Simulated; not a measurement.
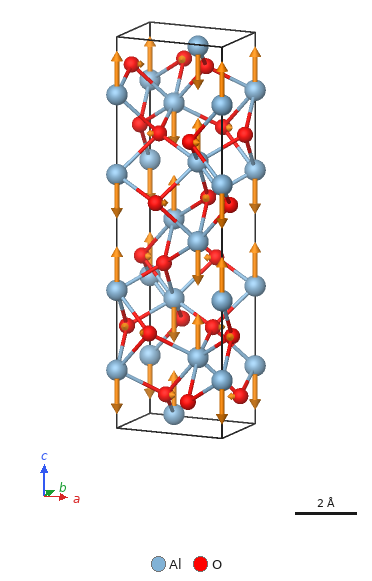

One vibrational mode of a crystal of Al2O3 at the zone centre. The orange arrows give the relative displacements of the atoms. Style: ball-and-stick. Shown: the conventional cell (3 times the calculation's cell), slightly off an axis. Lengths and directions refer to the drawn axes.

Computed with DFT PBEsol, scalar-relativistic, plane waves, PAW. (plane-wave cutoff 420 eV; k-point mesh 6 × 6 × 6; occupations fixed; no spin polarisation)

Frequencies are those without the non-analytic (LO–TO) term.

**What mode is this, and where does it lie in the spectrum?**

This is the A₁g mode at 405 cm⁻¹, optical level 5 of 18, counted from below, Raman-active by symmetry. Atoms of one kind move against one another, with no net shift of any sublattice; the kinetic energy is shared as Al 97 %, O 3 %.

Time and hardware: the PBEsol phonon run behind this took 2.2 min on 2 threads of Intel Xeon Platinum 8488C (Sapphire Rapids), with a peak memory of 1.5 GiB. The host was shared, so the time is rough. The program was a development build.
